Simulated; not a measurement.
Run report: ZrIr, geometry relaxation

System: ZrIr (Pm-3m, 2 atoms in the cell).
Method: DFT, PBE, plane waves, PAW, no spin polarisation.

The structure derives from an entry of the Crystallography Open Database. Some settings of this run were made unusual or wrong on purpose.

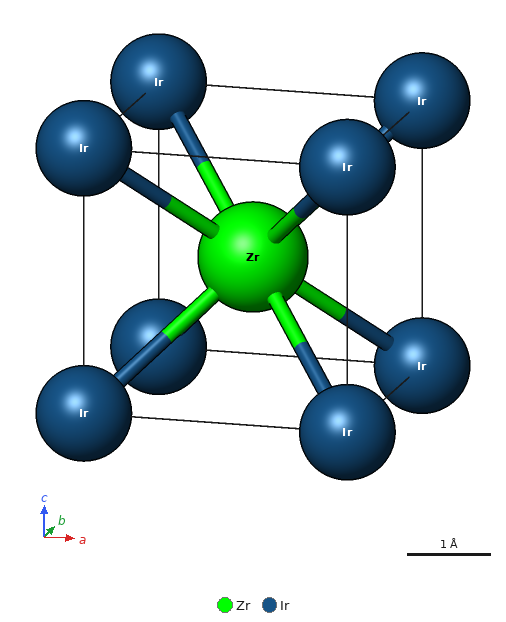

*The input geometry (ball-and-stick view of the cell of the calculation, seen slightly off an axis). An atom can appear more than once, as a periodic image.*

Near neighbours in the periodic cell (some may lie outside the picture): Zr has 8 Ir at 2.87 Å; Ir has 8 Zr at 2.87 Å.

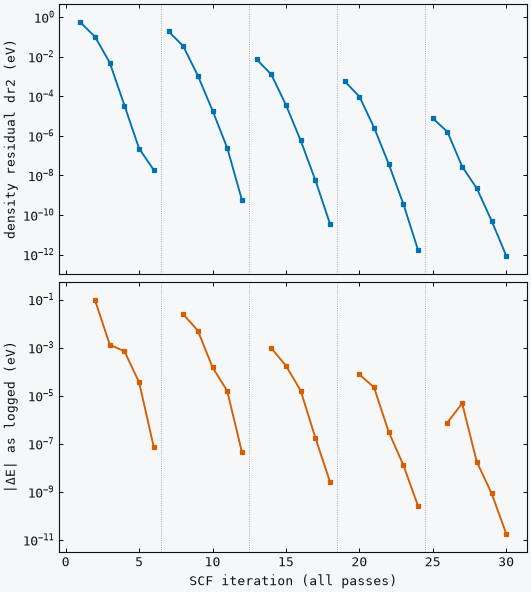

*Convergence of the self-consistent field: density residual dr2 and size of the energy change against the SCF iteration. The dotted lines part the SCF passes of the relaxation: geometry steps, rejected trials and re-solves on a re-selected basis.*

The 5 passes take 6 iterations each, 30 in all.

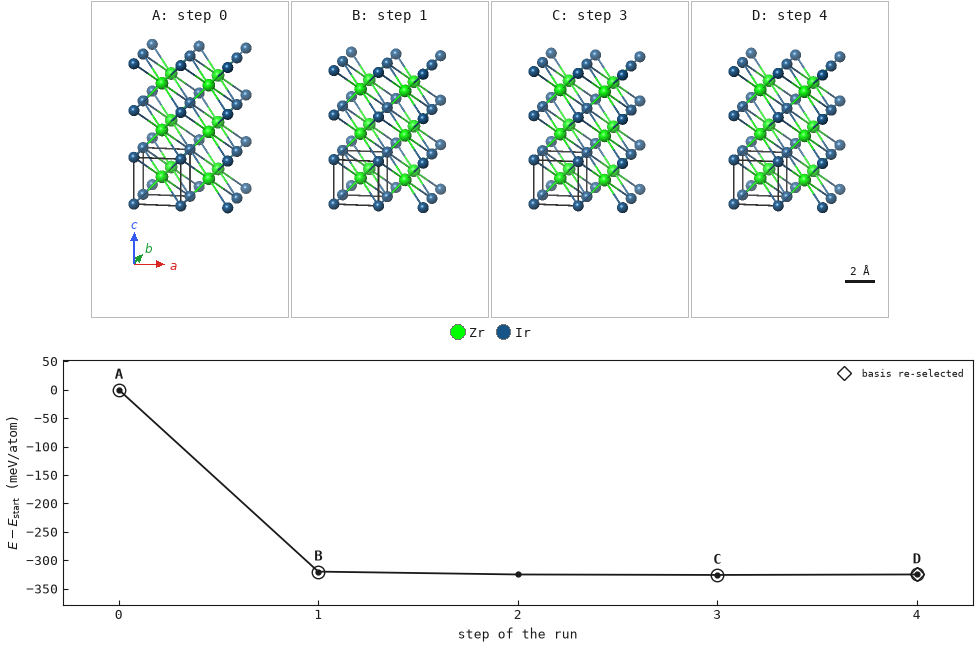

*Frames of the relaxation (ball-and-stick view of the cell of the calculation, repeated 2 × 2 × 3, seen slightly off an axis) above the curves, on which the letters mark them (the first geometry is step 0 here and step 1 in the log).*

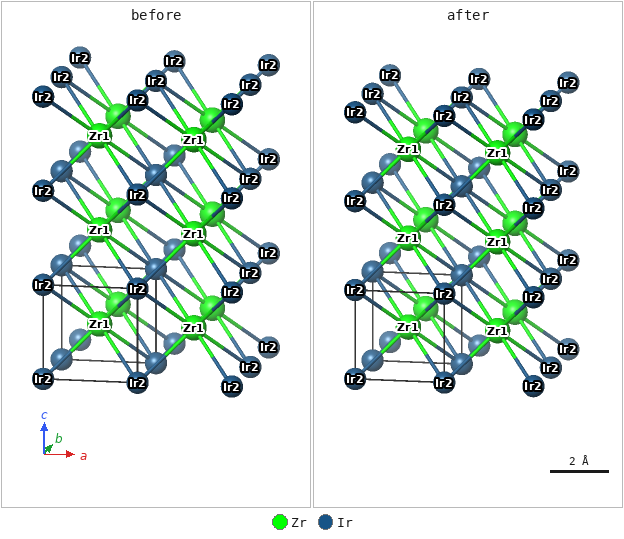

*Before (left) and after (right) the relaxation, at one scale (ball-and-stick view of the cell of the calculation, repeated 2 × 2 × 3, seen slightly off an axis).*

After 3 geometry steps the energy has fallen by 326 meV per atom. All forces vanish by symmetry, so only the cell relaxes. Pressure: −30.81 GPa at the start and −0.01 GPa at the end. The atoms keep their places relative to the cell (all moves are under 0.005 Å). The drawn cell changes as follows: a = b = c 3.318 → 3.134 Å (−5.6 %); the volume changes by −15.7 %. Among the contacts that change: Zr1–Ir2 2.873 → 2.714 Å. The space group stays Pm-3m (No. 221). A last SCF at the same geometry on a re-selected plane-wave basis shifts the energy by +0.9 meV per atom. (Atoms are counted from 1 in the order of the input.)

The input that produced these results follows, with the program's output.

Input:
```yaml
crystal:
  lattice:
    - [3.318, 0.0, 0.0]
    - [0.0, 3.318, 0.0]
    - [0.0, 0.0, 3.318]
  atoms:
    - { symbol: Zr, position: [0.5, 0.5, 0.5] }
    - { symbol: Ir, position: [0.0, 0.0, 0.0] }
kpoints:
  mp_grid: { grid: [1, 1, 1] }
scf:
  occupations: { method: fermi_dirac, width: 0.05 }
  max_iter: 75
hamiltonian:
  xc: pbe
  pseudopotentials: { kind: paw }
output:
  forces: true
  stress: true
relax:
  f_tol: 0.005
  max_steps: 50
  cell: {}
```

Run as:
```bash
dft run input.yaml --threads 1 --pin off --max-ram 2048MiB --backend cpu --events-out ev --progress --plain --runs-dir out
```

The program's output:
```
The last accepted step is kept in [file] (removed where the run ends without a failure and the disk answers)
Engine: dft, aarch64-unknown-linux-gnu
Pseudopotentials: kind: paw
Pseudopotential: Zr, paw, valence charge 12, recommended cutoff 420 eV (normal), Zr.paw
Pseudopotential: Ir, paw, valence charge 17, recommended cutoff 420 eV (normal), Ir.paw
Functional definition: PBE
  parameter kappa = 0.804
  parameter beta = 0.06672455060314922
  exchange = pbe_x(kappa = kappa, mu = beta*pi^2/3)
  correlation = pbe_c(beta = beta)
Crystal: 2 atoms, lattice volume = 36.528 Å³
Basis set: ecut = 420 eV, 739 PW (Γ), exchange–correlation on 48×48×48 points (8 copies of the dense FFT grid, shifted against one another)
Bands: 19, of which v1, the nominal top of the filled ones, is band 15 counted from 1 (14 counted from 0)
Symmetry: 48 space group operations
Space group: Pm-3m (ITA 221), of the structure as read, at distance tolerance 3.3e-5 Å
k-points: 1
Non-local potential: Zr, projectors of the file, l = 0: 3, l = 1: 2, l = 2: 2, l = 3: 2
Non-local potential: Ir, projectors of the file, l = 0: 3, l = 1: 2, l = 2: 2, l = 3: 1
PAW form: soft (Blöchl's): semilocal exchange-correlation on the pseudo side does not see the compensation charge
PAW one-centre angular grid: Zr, 590 points (default); XC on 64 Gauss nodes
PAW one-centre angular grid: Ir, 590 points (default); XC on 64 Gauss nodes
Initial density: superposition of atomic densities (neutral atoms: chi_scale 0, normalization atom), corrected by the library's trained network
Initial wavefunctions: pseudopotential atomic-orbital guess
Functional: x = pbe(κ = 0.804, μ = 0.2195149727645171), c = pbe(β = 0.06672455060314922)
SCF iter   1: F=—  HF=-16127.077843 eV  |F-HF|=—  |Δ(HF+E_count)|=         —  Δρ=4.90e-2  dr2=5.38e-1  ethr=1.77e-3  ⟨swp⟩=4.0  Hψ=74  notcnv=0
preconditioner: auto → none  [insulator: Δε(μ)=3.682 eV  Ē_g=15.000 eV  σ=0.050 eV  W_gap=0.75  n_scr=6 (ndim 8)  ℏωp=26.8 eV  f_vac=0.000  D(μ)=15.00/eV (n_scr^D=388)  ε∞_Penn≈4.2]
SCF iter   2: F=—  HF=-16126.986065 eV  |F-HF|=—  |Δ(HF+E_count)|=   9.18e-2  Δρ=2.34e-2  dr2=9.91e-2  ethr=1.77e-3  ⟨swp⟩=2.0  Hψ=35  notcnv=0
SCF iter   3: F=—  HF=-16126.987386 eV  |F-HF|=—  |Δ(HF+E_count)|=   1.32e-3  Δρ=5.18e-3  dr2=4.92e-3  ethr=3.42e-4  ⟨swp⟩=1.0  Hψ=19  notcnv=0
SCF iter   4: F=—  HF=-16126.988095 eV  |F-HF|=—  |Δ(HF+E_count)|=   7.09e-4  Δρ=5.10e-4  dr2=3.38e-5  ethr=1.70e-5  ⟨swp⟩=3.0  Hψ=33  notcnv=0
SCF iter   5: F=—  HF=-16126.988130 eV  |F-HF|=—  |Δ(HF+E_count)|=   3.56e-5  Δρ=3.38e-5  dr2=2.24e-7  ethr=1.16e-7  ⟨swp⟩=3.0  Hψ=33  notcnv=0
SCF iter   6: F=-16126.988130 eV  HF=-16126.988130 eV  |F-HF|=1.28e-8  |Δ(HF+E_count)|=   7.11e-8  Δρ=7.36e-6  dr2=1.85e-8  ethr=3.45e-10  ⟨swp⟩=4.0  Hψ=63  notcnv=0
SCF 1 converged in 6 iterations: F = -16126.988130 eV  dr2 = 1.85e-8
  greatest PAW one-centre occupation: 1.001 electrons in one spin orbital (limit 2), on the Ir atom at site 1 (counted from 0), in its partial waves of l = 1
relax step   1: F+E_penalty+E_count = -16126.98813030 eV  Δ(F+E_penalty+E_count) = +0.000e0 eV  max|allowed force component| = 1.379e-25 eV/Å  Δτ_max = 0.0000 Å  P = -30.808 GPa  Ω = 36.528 Å³  (6 SCF iters, dr2 threshold 1.00e-7 eV, accepted)
Crystal: 2 atoms, lattice volume = 31.442 Å³
Basis set: ecut = 420 eV, 619 PW (Γ), exchange–correlation on 48×48×48 points (8 copies of the dense FFT grid, shifted against one another)
Initial density: handed on by an earlier stage of this run
Initial wavefunctions: those handed on with the density
iter 1 solved again at ethr=6.51e-4 eV; its pass at ethr=3.10e-3 eV (dr2=1.89e-1 eV) is discarded
SCF iter   1: F=—  HF=-16127.657638 eV  |F-HF|=—  |Δ(HF+E_count)|=         —  Δρ=1.98e-2  dr2=1.90e-1  ethr=6.51e-4  ⟨swp⟩=1.0  Hψ=102  notcnv=0
preconditioner: auto → none  [insulator: Δε(μ)=4.239 eV  Ē_g=16.016 eV  σ=0.050 eV  W_gap=0.75  n_scr=6 (ndim 8)  ℏωp=28.9 eV  f_vac=0.000  D(μ)=15.00/eV (n_scr^D=436)  ε∞_Penn≈4.2]
SCF iter   2: F=—  HF=-16127.633068 eV  |F-HF|=—  |Δ(HF+E_count)|=   2.46e-2  Δρ=8.15e-3  dr2=3.40e-2  ethr=6.51e-4  ⟨swp⟩=1.0  Hψ=19  notcnv=0
SCF iter   3: F=—  HF=-16127.627988 eV  |F-HF|=—  |Δ(HF+E_count)|=   5.08e-3  Δρ=1.61e-3  dr2=1.09e-3  ethr=1.17e-4  ⟨swp⟩=2.0  Hψ=22  notcnv=0
SCF iter   4: F=—  HF=-16127.627836 eV  |F-HF|=—  |Δ(HF+E_count)|=   1.51e-4  Δρ=2.89e-4  dr2=1.87e-5  ethr=3.76e-6  ⟨swp⟩=1.0  Hψ=19  notcnv=0
SCF iter   5: F=—  HF=-16127.627820 eV  |F-HF|=—  |Δ(HF+E_count)|=   1.58e-5  Δρ=3.73e-5  dr2=2.43e-7  ethr=6.46e-8  ⟨swp⟩=3.0  Hψ=32  notcnv=0
SCF iter   6: F=-16127.627820 eV  HF=-16127.627820 eV  |F-HF|=5.46e-11  |Δ(HF+E_count)|=   4.48e-8  Δρ=1.99e-6  dr2=5.73e-10  ethr=6.90e-10  ⟨swp⟩=4.0  Hψ=56  notcnv=0
SCF 2 converged in 6 iterations: F = -16127.627820 eV  dr2 = 5.73e-10
  greatest PAW one-centre occupation: 1.002 electrons in one spin orbital (limit 2), on the Ir atom at site 1 (counted from 0), in its partial waves of l = 1
relax step   2: F+E_penalty+E_count = -16127.62782048 eV  Δ(F+E_penalty+E_count) = -6.397e-1 eV  max|allowed force component| = 4.207e-29 eV/Å  Δτ_max = 0.0000 Å  P = -5.463 GPa  Ω = 31.442 Å³  energy of the carried Pulay correction = +1.130e-3 eV  (6 SCF iters, dr2 threshold 2.00e-7 eV, accepted)
Crystal: 2 atoms, lattice volume = 30.527 Å³
iter 1 solved again at ethr=2.82e-5 eV; its pass at ethr=3.10e-3 eV (dr2=8.18e-3 eV) is discarded
SCF iter   1: F=—  HF=-16127.639085 eV  |F-HF|=—  |Δ(HF+E_count)|=         —  Δρ=4.03e-3  dr2=7.31e-3  ethr=2.82e-5  ⟨swp⟩=1.0  Hψ=99  notcnv=0
preconditioner: auto → none  [insulator: Δε(μ)=4.487 eV  Ē_g=16.266 eV  σ=0.050 eV  W_gap=0.75  n_scr=6 (ndim 8)  ℏωp=29.3 eV  f_vac=0.000  D(μ)=15.00/eV (n_scr^D=436)  ε∞_Penn≈4.2]
SCF iter   2: F=—  HF=-16127.638133 eV  |F-HF|=—  |Δ(HF+E_count)|=   9.52e-4  Δρ=1.64e-3  dr2=1.25e-3  ethr=2.52e-5  ⟨swp⟩=1.0  Hψ=19  notcnv=0
SCF iter   3: F=—  HF=-16127.637957 eV  |F-HF|=—  |Δ(HF+E_count)|=   1.77e-4  Δρ=3.08e-4  dr2=3.61e-5  ethr=4.31e-6  ⟨swp⟩=1.0  Hψ=19  notcnv=0
SCF iter   4: F=—  HF=-16127.637940 eV  |F-HF|=—  |Δ(HF+E_count)|=   1.63e-5  Δρ=5.58e-5  dr2=5.79e-7  ethr=1.25e-7  ⟨swp⟩=1.0  Hψ=19  notcnv=0
iter 5 did not close the SCF: its close was put off for the readings that it lacked (scf_convergence_deferred on its scf_iter line)
SCF iter   5: F=-16127.637940 eV  HF=-16127.637940 eV  |F-HF|=1.83e-9  |Δ(HF+E_count)|=   1.79e-7  Δρ=6.92e-6  dr2=5.80e-9  ethr=2.00e-9  ⟨swp⟩=3.0  Hψ=31  notcnv=0
SCF iter   6: F=-16127.637940 eV  HF=-16127.637940 eV  |F-HF|=7.28e-12  |Δ(HF+E_count)|=   2.61e-9  Δρ=3.61e-7  dr2=3.54e-11  ethr=2.00e-11  ⟨swp⟩=1.0  Hψ=56  notcnv=0
SCF 3 converged in 6 iterations: F = -16127.637940 eV  dr2 = 3.54e-11
  greatest PAW one-centre occupation: 1.003 electrons in one spin orbital (limit 2), on the Ir atom at site 1 (counted from 0), in its partial waves of l = 1
relax step   3: F+E_penalty+E_count = -16127.63794049 eV  Δ(F+E_penalty+E_count) = -1.012e-2 eV  max|allowed force component| = 9.992e-30 eV/Å  Δτ_max = 0.0000 Å  P = +2.212 GPa  Ω = 30.527 Å³  energy of the carried Pulay correction = +1.352e-3 eV  (6 SCF iters, dr2 threshold 2.00e-7 eV, accepted)
Crystal: 2 atoms, lattice volume = 30.777 Å³
iter 1 solved again at ethr=1.85e-6 eV; its pass at ethr=3.10e-3 eV (dr2=5.36e-4 eV) is discarded
SCF iter   1: F=—  HF=-16127.639679 eV  |F-HF|=—  |Δ(HF+E_count)|=         —  Δρ=1.12e-3  dr2=5.67e-4  ethr=1.85e-6  ⟨swp⟩=2.0  Hψ=87  notcnv=0
preconditioner: auto → none  [insulator: Δε(μ)=4.487 eV  Ē_g=16.221 eV  σ=0.050 eV  W_gap=0.75  n_scr=6 (ndim 8)  ℏωp=29.2 eV  f_vac=0.000  D(μ)=15.00/eV (n_scr^D=436)  ε∞_Penn≈4.2]
SCF iter   2: F=—  HF=-16127.639602 eV  |F-HF|=—  |Δ(HF+E_count)|=   7.74e-5  Δρ=4.56e-4  dr2=9.64e-5  ethr=1.85e-6  ⟨swp⟩=1.0  Hψ=19  notcnv=0
SCF iter   3: F=—  HF=-16127.639580 eV  |F-HF|=—  |Δ(HF+E_count)|=   2.20e-5  Δρ=8.30e-5  dr2=2.62e-6  ethr=3.32e-7  ⟨swp⟩=1.0  Hψ=19  notcnv=0
iter 4 did not close the SCF: its close was put off for the readings that it lacked (scf_convergence_deferred on its scf_iter line)
SCF iter   4: F=-16127.639580 eV  HF=-16127.639580 eV  |F-HF|=2.55e-11  |Δ(HF+E_count)|=   3.09e-7  Δρ=1.45e-5  dr2=3.73e-8  ethr=9.03e-9  ⟨swp⟩=1.0  Hψ=19  notcnv=0
iter 5 did not close the SCF: its close was put off for the readings that it lacked (scf_convergence_deferred on its scf_iter line)
SCF iter   5: F=-16127.639580 eV  HF=-16127.639580 eV  |F-HF|=2.44e-10  |Δ(HF+E_count)|=   1.28e-8  Δρ=1.82e-6  dr2=3.52e-10  ethr=1.28e-10  ⟨swp⟩=3.0  Hψ=32  notcnv=0
SCF iter   6: F=-16127.639580 eV  HF=-16127.639580 eV  |F-HF|=3.64e-12  |Δ(HF+E_count)|=  2.55e-10  Δρ=9.44e-8  dr2=1.67e-12  ethr=1.21e-12  ⟨swp⟩=1.0  Hψ=55  notcnv=0
SCF 4 converged in 6 iterations: F = -16127.639580 eV  dr2 = 1.67e-12
relax step   4: F+E_penalty+E_count = -16127.63957970 eV  Δ(F+E_penalty+E_count) = -1.639e-3 eV  max|allowed force component| = 5.916e-31 eV/Å  Δτ_max = 0.0000 Å  P = -0.010 GPa  Ω = 30.777 Å³  energy of the carried Pulay correction = +1.291e-3 eV  (6 SCF iters, dr2 threshold 2.00e-7 eV, accepted)
Initial wavefunctions: pseudopotential atomic-orbital guess (no wavefunctions were taken with the density)
iter 1 solved again at ethr=3.14e-8 eV; its pass at ethr=3.10e-3 eV (dr2=9.12e-6 eV) is discarded
SCF iter   1: F=—  HF=-16127.637843 eV  |F-HF|=—  |Δ(HF+E_count)|=         —  Δρ=4.30e-4  dr2=7.64e-6  ethr=3.14e-8  ⟨swp⟩=3.0  Hψ=140  notcnv=0
preconditioner: auto → none  [insulator: Δε(μ)=4.478 eV  Ē_g=16.218 eV  σ=0.050 eV  W_gap=0.75  n_scr=6 (ndim 8)  ℏωp=29.2 eV  f_vac=0.000  D(μ)=15.00/eV (n_scr^D=436)  ε∞_Penn≈4.2]
SCF iter   2: F=—  HF=-16127.637843 eV  |F-HF|=—  |Δ(HF+E_count)|=   7.66e-7  Δρ=2.06e-4  dr2=1.57e-6  ethr=2.63e-8  ⟨swp⟩=2.0  Hψ=20  notcnv=0
SCF iter   3: F=—  HF=-16127.637847 eV  |F-HF|=—  |Δ(HF+E_count)|=   4.85e-6  Δρ=1.79e-5  dr2=2.79e-8  ethr=5.40e-9  ⟨swp⟩=2.0  Hψ=30  notcnv=0
SCF iter   4: F=—  HF=-16127.637847 eV  |F-HF|=—  |Δ(HF+E_count)|=   1.76e-8  Δρ=4.35e-6  dr2=2.19e-9  ethr=9.61e-11  ⟨swp⟩=3.0  Hψ=37  notcnv=0
SCF iter   5: F=—  HF=-16127.637847 eV  |F-HF|=—  |Δ(HF+E_count)|=  8.84e-10  Δρ=4.75e-7  dr2=5.19e-11  ethr=7.56e-12  ⟨swp⟩=3.0  Hψ=31  notcnv=0
SCF iter   6: F=-16127.637847 eV  HF=-16127.637847 eV  |F-HF|=7.28e-12  |Δ(HF+E_count)|=  1.82e-11  Δρ=6.67e-8  dr2=8.81e-13  ethr=1.00e-12  ⟨swp⟩=5.0  Hψ=76  notcnv=0
SCF 5 converged in 6 iterations: F = -16127.637847 eV  dr2 = 8.81e-13
relax step   5: F+E_penalty+E_count = -16127.63784745 eV  Δ(F+E_penalty+E_count) = +1.732e-3 eV  max|allowed force component| = 2.760e-27 eV/Å  Δτ_max = 0.0000 Å  P = -0.012 GPa  Ω = 30.777 Å³  stress off target by 1.18e-2 GPa  SCF on the basis re-selected at this cell (its energy is not comparable with the rows above)  (6 SCF iters)
basis re-selected at this cell: Δ(F+E_penalty+E_count) = +1.732e-3 eV, ΔP = -0.002 GPa vs the last step (what re-selecting the basis moved, of the pressure what is left beyond the Pulay correction that the steps carried, after the strain that the cell walked since its last selection, with what the two solves' SCF thresholds leave and, on support functions, any second-order correction that the steps lacked; it is no measure of the basis error at this ecutwfc). This SCF's stress stands 1.18e-2 GPa from its target on what of the cell is left free (relax.cell.stress_tol is 5.00e-2 GPa) and its largest allowed force component is 2.76e-27 eV/Å (relax.f_tol is 5.00e-3 eV/Å): within both
SCF converged after 6 iterations
Free energy (F): -16127.637847 eV
Harris-Foulkes:  -16127.637847 eV  (|F-HF|=7.28e-12)
Internal energy: -16127.525380 eV  (E = F + TS)
E sigma→0 (E₀):  -16127.581614 eV
Entropy (-TS):   -0.112467 eV (-56.234 meV/atom)
Fermi energy:    24.994912 eV
--- Per-component energies (eV) ---
  E_band       = -116.912114
  E_kinetic    = 963.096174
  E_local      = -1699.549856  (includes V_loc(G=0)·N_el)
  E_nonlocal   = 162.467434
  E_hartree    = 635.838201
  E_xc         = -434.287198
  E_vxc        = -497.389448  (∫ρ·V_xc dr)
  E_paw        = -12180.842243  (= ΣΔE_a)
  E_vpaw       = -317.212898  (= ΣTr[D̂ρ^β])
  E_aug_tail   = 0.000094  (compensation charges beyond the density's cutoff)
  E_ewald      = -3574.247987
  E_smearing   = -0.112467  (= −TS)
  E_closure    = 0.000000  (closes the sum)
  Σ components = -16127.637847   (vs F -16127.637847, Δ=0.00e0)
--- Forces (eV/Å), atoms counted from 1 ---
  atom   1  Zr    -0.00000000     0.00000000    -0.00000000
  atom   2  Ir     0.00000000    -0.00000000    -0.00000000
  max |Σ_I F_I| component: 4.38e-27 eV/Å
--- Stress (GPa, compression-positive) ---
       -0.011753       0.000000      -0.000000
        0.000000      -0.011753       0.000000
       -0.000000       0.000000      -0.011753
  P = ⅓ Tr σ = -0.0118 GPa (-0.118 kbar)
--- Relaxed structure (4 steps of the walk, 4 accepted, 1 SCFs on fresh bases) ---
  F+E_penalty+E_count = -16127.63784745 eV   max|allowed force component| = 2.760e-27 eV/Å   (the final SCF, on the basis selected at the relaxed cell)
  cell:  # Å, volume = 30.7767 Å³
    - [3.133820036237204, 1.4614999630063554e-33, 1.0913603018194335e-33]
    - [1.4614999630063554e-33, 3.133820036237204, 0.0]
    - [1.2197556314452493e-33, 0.0, 3.133820036237204]
  atoms:
    - { symbol: Zr, position: [0.5, 0.5, 0.5] }
    - { symbol: Ir, position: [-5.856340779175446e-44, -1.5115860645008162e-35, -1.451122621902764e-35] }
```

Trajectory as extended XYZ (Å, eV, eV/Å), 5 frames, from step=1 to step=5:
```
2
Lattice="3.3180 0.0000 0.0000 0.0000 3.3180 0.0000 0.0000 0.0000 3.3180" Properties=species:S:1:pos:R:3:forces:R:3 step=1 energy=-16126.98813 pressure_GPa=-30.81
Zr    1.6590    1.6590    1.6590    0.0000   0.0000   0.0000
Ir    0.0000    0.0000    0.0000    0.0000   0.0000   0.0000
2
Lattice="3.1562 0.0000 0.0000 0.0000 3.1562 0.0000 0.0000 0.0000 3.1562" Properties=species:S:1:pos:R:3:forces:R:3 step=2 energy=-16127.62782 pressure_GPa=-5.46
Zr    1.5781    1.5781    1.5781    0.0000   0.0000   0.0000
Ir    0.0000    0.0000    0.0000    0.0000   0.0000   0.0000
2
Lattice="3.1253 0.0000 0.0000 0.0000 3.1253 0.0000 0.0000 0.0000 3.1253" Properties=species:S:1:pos:R:3:forces:R:3 step=3 energy=-16127.63794 pressure_GPa=2.21
Zr    1.5627    1.5627    1.5627    0.0000   0.0000   0.0000
Ir    0.0000    0.0000    0.0000    0.0000   0.0000   0.0000
2
Lattice="3.1338 0.0000 0.0000 0.0000 3.1338 0.0000 0.0000 0.0000 3.1338" Properties=species:S:1:pos:R:3:forces:R:3 step=4 energy=-16127.63958 pressure_GPa=-0.01
Zr    1.5669    1.5669    1.5669    0.0000   0.0000   0.0000
Ir    0.0000    0.0000    0.0000    0.0000   0.0000   0.0000
2
Lattice="3.1338 0.0000 0.0000 0.0000 3.1338 0.0000 0.0000 0.0000 3.1338" Properties=species:S:1:pos:R:3:forces:R:3 step=5 energy=-16127.63785 pressure_GPa=-0.01
Zr    1.5669    1.5669    1.5669    0.0000   0.0000   0.0000
Ir    0.0000    0.0000    0.0000    0.0000   0.0000   0.0000
```

What the run reported:

| quantity | value |
| --- | --- |
| outcome | converged |
| space group (tolerance 0.01 Å) | Pm-3m (221) |
| electrons treated | 29 |
| free energy | −16127.6378 eV |
| Fermi energy | 24.995 eV |
| pressure | −0.01 GPa |
| final volume | 30.78 Å³ |
| largest force (length of the vector) at the end | under 0.001 eV/Å |
| final cell | a = 3.134 Å, b = 3.134 Å, c = 3.134 Å, α = 90.00°, β = 90.00°, γ = 90.00° |
| hardware | 1 thread of Arm Neoverse V1, 112 GiB of memory available, shared host |
| wall time | 1.8 s |
| peak memory | 0.27 GiB |

Diagnosis:

A setting was made wrong on purpose: one k-point for a small cell (`kpoints.mp_grid.grid`). One point cannot sample the zone of a small cell. The run converged all the same; its numbers are those of the faulty input and shouldn't be used.
